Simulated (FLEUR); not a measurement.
System: TePt (space group R-3m).

Computed with FLEUR MaX-R8.1 (later development tree): all-electron LAPW DFT, no spin polarisation; energies at scaled volumes of the given cell, shape and fractions fixed, counted from the fit's minimum, third-order Birch-Murnaghan fit. All runs: no spin polarisation.

- k mesh: 8×8×8
- occupations: Fermi–Dirac
- smearing width: 0.05 eV
- potentials: all electron

Predict the energy against volume, with one curve for each functional. The cases: PBEsol; LDA.

The fitted equilibrium volumes, smallest first, are LDA 22.165, PBEsol 22.600 Å³/atom. The fitted bulk moduli, smallest first, are PBEsol 131.9, LDA 140.6 GPa.

PBEsol:
```csv
volume (Å³/atom),energy (meV/atom)
21.29,35.20
21.75,14.40
22.20,3.05
22.65,0.04
23.10,4.42
23.56,15.34
24.01,32.00
```

LDA:
```csv
volume (Å³/atom),energy (meV/atom)
21.29,16.39
21.75,3.64
22.65,4.47
23.56,33.86
24.01,57.21
```

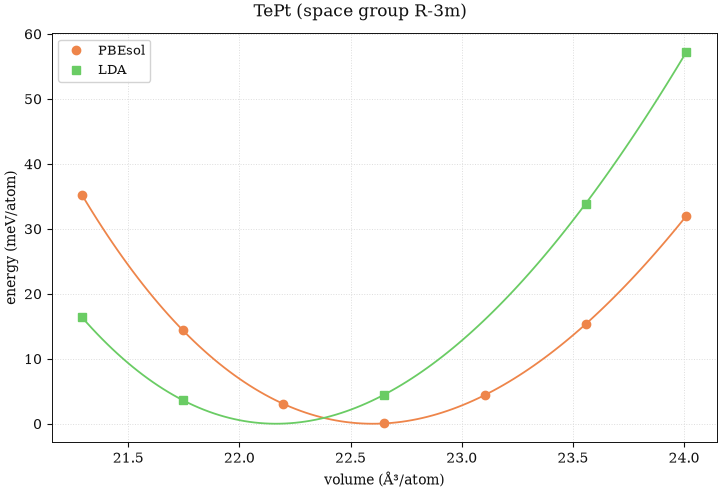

Limits of the calculation: spin-orbit coupling left out, heavy elements; the atomic fractions, and in a volume scan the shape, are frozen while scaling, which makes layered, chain and framework solids too stiff.
